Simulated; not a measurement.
The cell of LaF₃ (P6_3/mmc). Source of the atomic positions: the geometry relaxed with DFT, PAW plane waves, r2scan.

Space group P6_3/mmc (No. 194). a = 4.159 Å, b = 4.159 Å, c = 7.341 Å, α = 90.00°, β = 90.00°, γ = 120.00°
```json
{"atom": "La", "site": "2c", "symmetry": "-6m2", "x": "0.3333", "y": "0.6667", "z": "0.2500"}
{"atom": "F", "site": "2b", "symmetry": "-6m2", "x": "0.0000", "y": "0.0000", "z": "0.2500"}
{"atom": "F", "site": "4f", "symmetry": "3m.", "x": "0.3333", "y": "0.6667", "z": "0.5800"}
```

At each point the valence sum V of a Li+ ion is computed from the anions within 5 Å (s = exp((R0 − d)/b), R0 fitted to published crystal structures with b = 0.37 Å; R0: Li+–F 1.348 Å). Points too close to the other cations are excluded (2.3 Å from La). Li+ is a guest here, not part of the formula. This is an empirical screen for pathways, not an energy calculation.

### Along which directions could Li+ move by this screen?

No path opens below 0.7 v.u. These are grid estimates, good to about 0.1 v.u.

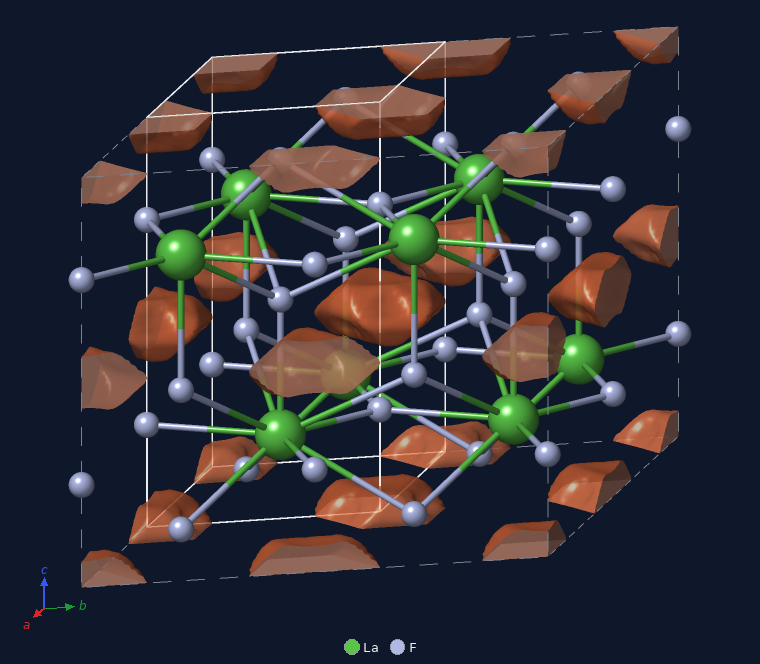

Bond-valence mismatch map for Li+ in LaF3 (P6_3/mmc): the orange surface encloses the points where |V − 1| < 0.3 v.u. (2×2×1 cells, view slightly off an axis). Pale faces close the region where the drawn box cuts it.

The run behind this (8 atoms in its input) took 1.8 min of wall time on 2 threads of Arm Neoverse V1. The command was `dft run input.yaml --threads 2 --pin off --max-ram 3584MiB --backend cpu --events-out ev --progress --plain --runs-dir out`. The host was shared with other jobs. The program was a development build.
